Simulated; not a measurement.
Run report: LiHF2, GW calculation (part 2 of 2)

The same run, continued: LiHF2 (4 atoms in the cell); G0W0 on PBE, plane waves, PAW, no spin polarisation; cutoff 420 eV, 6×6×4 k-mesh, fixed occupations. The structure derives from a Materials Project entry. The geometry comes from this level: r2scan-rvv10. It belongs to a series of runs on one base structure; here: bands and screening cutoff.

Geometry of the input (Å; fractional positions):
```
2.5291  -1.4676  -0.2570
2.5291  1.4676  -0.2570
-2.9272  0.0000  4.6846
Li 0.0000  0.0000  0.0000
H  0.0000  -0.0000  0.5000
F  0.1734  0.1734  0.7598
F  0.8266  0.8266  0.2402
```

## Output, continued
```
    10     8     -1.1578   -32.0272     5.1054   -23.8562  0.8205    -4.2952    -4.2234  root
    10     9     -1.1088   -31.9973     4.4426   -24.7021  0.8283    -4.0146    -3.9613  root
    10    10     10.1351    -7.6559    -3.1508   -12.5842  0.8879    11.9251    11.9126  root
    10    11     14.5616    -4.5640    -3.4226    -9.5915  0.8898    16.1793    16.1665  root
    11     8     -1.8140   -30.8305     4.4664   -23.3741  0.8278    -4.8671    -4.8040  root
    11     9     -0.9112   -32.3517     5.1010   -24.2148  0.8209    -4.0161    -3.9472  root
    11    10     13.1871    -6.0761    -3.1264   -10.8460  0.8866    14.8432    14.8306  root
    11    11     13.6181    -6.8209    -3.5661   -12.3747  0.8823    15.6252    15.6059  root
    12     8     -1.3874   -31.5900     4.5515   -24.0962  0.8270    -4.3895    -4.3297  root
    12     9     -1.0721   -32.1187     5.1018   -23.9586  0.8207    -4.2014    -4.1304  root
    12    10     11.8448    -6.2836    -3.4483   -11.5765  0.8898    13.7040    13.6894  root
    12    11     13.2645    -6.4896    -3.1127   -11.2721  0.8843    14.9476    14.9343  root
    13     8     -1.3907   -31.7340     5.1150   -23.5277  0.8201    -4.5564    -4.4819  root
    13     9     -1.2721   -31.7604     4.4101   -24.4798  0.8287    -4.1968    -4.1427  root
    13    10     11.1445    -6.1652    -3.4030   -11.3649  0.8920    12.9544    12.9412  root
    13    11     13.3324    -5.9476    -3.1096   -10.6476  0.8867    14.9348    14.9228  root
    14     8     -1.1324   -31.8986     5.0314   -23.8113  0.8217    -4.2585    -4.1882  root
    14     9     -1.0594   -32.1078     5.0938   -23.9666  0.8208    -4.1770    -4.1068  root
    14    10      8.8326    -7.2835    -3.0070   -11.8887  0.8919    10.4402    10.4308  root
    14    11     12.7597    -5.7309    -3.4376   -10.9473  0.8901    14.5528    14.5385  root
    15     8     -1.0626   -32.0158     5.0468   -23.9188  0.8216    -4.1826    -4.1127  root
    15     9     -0.8313   -32.4282     5.0895   -24.3270  0.8211    -3.9101    -3.8430  root
    15    10      9.4443    -6.5932    -3.0232   -11.1954  0.8921    11.0328    11.0233  root
    15    11     12.3138    -7.7651    -3.4271   -13.0931  0.8834    14.2316    14.2147  root
    16     8     -1.2961   -31.6458     5.0427   -23.5154  0.8214    -4.4570    -4.3838  root
    16     9     -0.7940   -32.5162     5.0944   -24.4145  0.8211    -3.8681    -3.8014  root
    16    10      9.1204    -7.4454    -2.9941   -12.0583  0.8904    10.7491    10.7392  root
    16    11     12.5080    -6.0233    -3.4360   -11.2441  0.8897    14.3071    14.2927  root
    17     8     -0.9957   -32.1456     4.5018   -24.7924  0.8276    -3.9006    -3.8471  root
    17     9     -0.9759   -32.3049     5.1038   -24.1663  0.8207    -4.0798    -4.0107  root
    17    10      8.4986    -7.5412    -2.9956   -12.1347  0.8922    10.1058    10.0965  root
    17    11     13.3293    -4.5979    -3.4682    -9.8120  0.8934    15.0891    15.0752  root
    18     8     -1.4369   -31.5107     4.9338   -23.5103  0.8224    -4.5747    -4.5035  root
    18     9     -1.0178   -32.1324     5.0572   -24.0336  0.8214    -4.1287    -4.0594  root
    18    10     10.4157    -7.4746    -3.0819   -12.2851  0.8872    12.1565    12.1443  root
    18    11     13.2633    -6.8977    -3.4870   -12.2958  0.8834    15.1921    15.1744  root
    19     8     -1.3463   -31.6596     4.9557   -23.6404  0.8223    -4.4806    -4.4098  root
    19     9     -1.0167   -32.1089     5.0743   -23.9867  0.8212    -4.1345    -4.0647  root
    19    10     10.5992    -7.1426    -3.0798   -11.9242  0.8877    12.3128    12.3009  root
    19    11     13.1105    -7.5402    -3.4971   -13.0043  0.8812    15.0963    15.0774  root
    20     8     -1.3690   -31.5552     4.6408   -23.9490  0.8259    -4.3964    -4.3344  root
    20     9     -1.0784   -32.0881     4.9268   -24.1551  0.8228    -4.1506    -4.0846  root
    20    10      9.9587    -7.9417    -3.0783   -12.7767  0.8870    11.7276    11.7154  root
    20    11     13.9112    -5.6898    -3.5087   -11.0295  0.8865    15.7586    15.7421  root
    21     8     -1.2636   -31.7333     4.9597   -23.7203  0.8223    -4.3869    -4.3169  root
    21     9     -1.0784   -32.0778     4.5914   -24.5925  0.8265    -4.0289    -3.9723  root
    21    10      9.8006    -8.0143    -3.0764   -12.8482  0.8873    11.5702    11.5581  root
    21    11     14.3875    -5.3037    -3.5398   -10.6792  0.8868    16.2403    16.2232  root
    22     8     -1.5902   -31.2266     4.7723   -23.4017  0.8243    -4.7120    -4.6428  root
    22     9     -1.1459   -31.9404     5.0123   -23.8754  0.8218    -4.2685    -4.1986  root
    22    10     12.4170    -6.3775    -3.2338   -11.3524  0.8871    14.1717    14.1580  root
    22    11     13.8369    -7.3959    -3.5323   -12.9470  0.8788    15.8763    15.8557  root
    23     8     -1.5153   -31.3412     4.9698   -23.2755  0.8220    -4.6850    -4.6111  root
    23     9     -1.2535   -31.8181     4.7323   -24.1088  0.8249    -4.2935    -4.2305  root
    23    10     11.6845    -6.7569    -3.3199   -11.9034  0.8878    13.5254    13.5110  root
    23    11     13.7720    -6.4507    -3.3094   -11.5371  0.8833    15.5646    15.5491  root
    24     8     -1.5496   -31.3226     5.0657   -23.1234  0.8208    -4.7607    -4.6831  root
    24     9     -1.1602   -31.9533     4.5251   -24.5396  0.8273    -4.1047    -4.0488  root
    24    10     11.4480    -7.5883    -3.3225   -12.8240  0.8850    13.3769    13.3612  root
    24    11     13.9798    -5.0815    -3.2736    -9.9417  0.8892    15.5785    15.5664  root
    25     8     -1.5724   -31.2145     4.6793   -23.5157  0.8254    -4.6581    -4.5919  root
    25     9     -1.1308   -31.9944     4.9272   -24.0472  0.8228    -4.2177    -4.1507  root
    25    10     12.0876    -8.0872    -3.3060   -13.3563  0.8808    14.0683    14.0506  root
    25    11     13.9031    -5.0276    -3.4051   -10.1292  0.8903    15.6131    15.5996  root
    26     8     -1.4230   -31.4518     4.8630   -23.5344  0.8233    -4.5470    -4.4773  root
    26     9     -1.1792   -31.9380     4.7492   -24.2219  0.8247    -4.2084    -4.1461  root
    26    10     11.8115    -8.0278    -3.3229   -13.3147  0.8820    13.7928    13.7755  root
    26    11     13.9359    -4.8696    -3.3349    -9.8307  0.8907    15.5746    15.5621  root
    27     8     -1.7114   -31.0874     5.0309   -22.9142  0.8210    -4.9323    -4.8537  root
    27     9     -1.1785   -31.9329     4.5724   -24.4522  0.8268    -4.1442    -4.0868  root
    27    10     11.4203    -7.3358    -3.3207   -12.5419  0.8862    13.3209    13.3057  root
    27    11     13.9411    -5.4189    -3.2724   -10.3124  0.8877    15.5748    15.5621  root
    28     8     -1.3670   -31.6071     4.9149   -23.6376  0.8227    -4.4916    -4.4216  root
    28     9     -1.3226   -31.6703     4.8492   -23.7902  0.8235    -4.4212    -4.3535  root
    28    10     11.9360    -6.4460    -3.3095   -11.5450  0.8884    13.7394    13.7255  root
    28    11     13.7245    -6.9836    -3.3516   -12.2033  0.8809    15.6099    15.5926  root
    29     8     -1.7501   -30.9345     4.6943   -23.1862  0.8251    -4.8733    -4.8041  root
    29     9     -1.0988   -32.0235     5.0045   -23.9772  0.8219    -4.2097    -4.1407  root
    29    10     12.4722    -7.0587    -3.2238   -12.0910  0.8838    14.2958    14.2807  root
    29    11     13.9039    -6.5662    -3.5840   -12.1150  0.8829    15.8876    15.8686  root
    30     8     -1.2694   -31.7761     5.0888   -23.5930  0.8208    -4.4377    -4.3638  root
    30     9     -1.0464   -32.0973     4.4671   -24.7826  0.8280    -3.9471    -3.8940  root
    30    10      9.7442    -8.0327    -3.0759   -12.8659  0.8874    11.5136    11.5016  root
    30    11     14.7535    -5.1580    -3.5656   -10.6231  0.8865    16.6719    16.6529  root
    31     8     -1.4987   -31.4287     4.8000   -23.6022  0.8239    -4.5928    -4.5252  root
    31     9     -1.0411   -32.1197     5.0270   -24.0581  0.8217    -4.1443    -4.0757  root
    31    10     10.1813    -7.7685    -3.0809   -12.5981  0.8869    11.9422    11.9299  root
    31    11     13.5293    -6.2298    -3.4896   -11.5790  0.8854    15.4057    15.3889  root
    32     8     -1.3074   -31.7324     4.9581   -23.7157  0.8223    -4.4363    -4.3659  root
    32     9     -1.0217   -32.0878     5.0821   -23.9546  0.8211    -4.1430    -4.0728  root
    32    10     10.6673    -6.9848    -3.0783   -11.7514  0.8880    12.3673    12.3555  root
    32    11     13.0643    -7.8248    -3.5037   -13.3214  0.8801    15.0766    15.0571  root
    33     8     -1.4779   -31.4295     4.8251   -23.5483  0.8238    -4.6034    -4.5340  root
    33     9     -0.9761   -32.2405     5.0971   -24.1032  0.8209    -4.0857    -4.0163  root
    33    10     10.8897    -6.5360    -3.1520   -11.3727  0.8898    12.5861    12.5744  root
    33    11     13.3675    -7.6879    -3.4753   -13.1506  0.8792    15.3745    15.3548  root
    34     8     -1.7277   -31.0118     4.5247   -23.4966  0.8271    -4.7816    -4.7182  root
    34     9     -0.8647   -32.4179     5.0984   -24.2953  0.8210    -3.9570    -3.8890  root
    34    10     11.1223    -7.9904    -3.1133   -12.9164  0.8833    12.9491    12.9349  root
    34    11     13.3047    -6.0471    -3.5149   -11.4117  0.8871    15.1705    15.1544  root
    35     8     -1.1422   -31.9400     4.4693   -24.6018  0.8280    -4.0656    -4.0112  root
    35     9     -1.0488   -32.1711     5.1027   -24.0172  0.8207    -4.1704    -4.1000  root
    35    10     10.3028    -7.9665    -3.1443   -12.9191  0.8863    12.1244    12.1111  root
    35    11     14.2830    -4.5639    -3.4529    -9.6802  0.8907    15.9598    15.9463  root
    37     8     -1.5891   -31.2284     4.7723   -23.4036  0.8243    -4.7108    -4.6415  root
    37     9     -1.1460   -31.9407     5.0123   -23.8758  0.8218    -4.2686    -4.1986  root
    37    10     12.4147    -6.3709    -3.2341   -11.3454  0.8871    14.1689    14.1552  root
    37    11     13.8388    -7.4026    -3.5322   -12.9543  0.8788    15.8790    15.8583  root
    38     8     -1.5702   -31.2184     4.6799   -23.5193  0.8254    -4.6556    -4.5894  root
    38     9     -1.1307   -31.9947     4.9265   -24.0485  0.8228    -4.2174    -4.1504  root
    38    10     12.0897    -8.0895    -3.3065   -13.3597  0.8808    14.0711    14.0534  root
    38    11     13.8962    -5.0229    -3.4051   -10.1237  0.8903    15.6054    15.5919  root
    39     8     -1.5496   -31.3221     5.0653   -23.1232  0.8208    -4.7607    -4.6831  root
    39     9     -1.1608   -31.9522     4.5256   -24.5378  0.8273    -4.1056    -4.0497  root
    39    10     11.4498    -7.5925    -3.3224   -12.8285  0.8850    13.3792    13.3635  root
    39    11     13.9777    -5.0836    -3.2735    -9.9440  0.8892    15.5766    15.5645  root
    40     8     -1.5155   -31.3412     4.9692   -23.2764  0.8220    -4.6850    -4.6112  root
    40     9     -1.2536   -31.8174     4.7337   -24.1061  0.8249    -4.2943    -4.2312  root
    40    10     11.6838    -6.7572    -3.3193   -11.9028  0.8878    13.5243    13.5100  root
    40    11     13.7749    -6.4569    -3.3095   -11.5444  0.8832    15.5684    15.5529  root
    41     8     -1.9628   -30.7356     5.0768   -22.4392  0.8203    -5.2683    -5.1824  root
    41     9     -1.2381   -31.8312     4.6516   -24.2312  0.8258    -4.2471    -4.1865  root
    41    10     13.3218    -7.8571    -3.6719   -13.7273  0.8786    15.5438    15.5201  root
    41    11     13.9300    -6.0084    -3.2179   -10.9146  0.8848    15.6324    15.6184  root
    42     8     -1.8380   -30.7586     5.0380   -22.5319  0.8210    -5.1095    -5.0268  root
    42     9     -1.2478   -31.8196     4.6396   -24.2338  0.8260    -4.2542    -4.1939  root
    42    10     13.3182    -7.8557    -3.6612   -13.7083  0.8786    15.5332    15.5096  root
    42    11     13.9800    -5.8871    -3.2420   -10.8186  0.8853    15.6836    15.6695  root
    43     8     -1.7833   -30.8176     5.0556   -22.5755  0.8208    -5.0524    -4.9698  root
    43     9     -1.2580   -31.8090     4.6257   -24.2403  0.8261    -4.2610    -4.2010  root
    43    10     13.3154    -7.8573    -3.6515   -13.6942  0.8786    15.5243    15.5008  root
    43    11     14.0801    -5.3937    -3.3051   -10.3859  0.8876    15.7811    15.7672  root
    44     8     -1.8121   -30.8343     4.4655   -23.3794  0.8279    -4.8645    -4.8014  root
    44     9     -0.9111   -32.3520     5.1011   -24.2150  0.8209    -4.0160    -3.9471  root
    44    10     13.1821    -6.0279    -3.1292   -10.7968  0.8869    14.8344    14.8218  root
    44    11     13.6185    -6.8712    -3.5634   -12.4262  0.8820    15.6296    15.6101  root
    45     8     -1.3864   -31.5918     4.5517   -24.0979  0.8270    -4.3884    -4.3286  root
    45     9     -1.0720   -32.1191     5.1019   -23.9588  0.8207    -4.2013    -4.1303  root
    45    10     11.8452    -6.2792    -3.4482   -11.5715  0.8898    13.7039    13.6893  root
    45    11     13.2636    -6.4967    -3.1129   -11.2803  0.8842    14.9477    14.9343  root
```

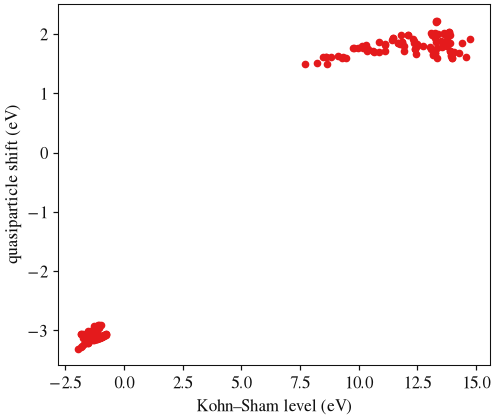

Quasiparticle corrections (linearised) against the Kohn–Sham levels, for the bands and k-points computed. On this mesh the gap goes from 8.46 to 12.95 eV.

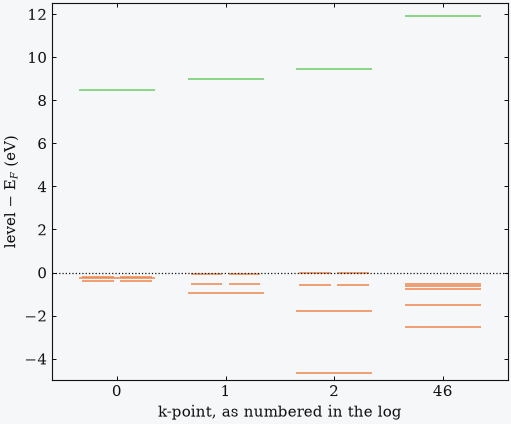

Kohn–Sham levels near the Fermi level (dotted) at the few k-points that the log prints; levels within 0.02 eV of each other stand side by side. Among these points the highest filled and lowest empty levels are 8.46 eV apart, which is the gap on the mesh.

Timing: the run behind this (4 atoms in its input) took 6.9 min of wall time on 2 threads of Intel Xeon 6975P-C (Granite Rapids), with a peak memory of 1.1 GiB. The command was `dft run input.yaml --threads 2 --pin off --max-ram 2211MiB --backend cpu --events-out ev --progress --plain --runs-dir out`. The host was shared, and the program was a development build.
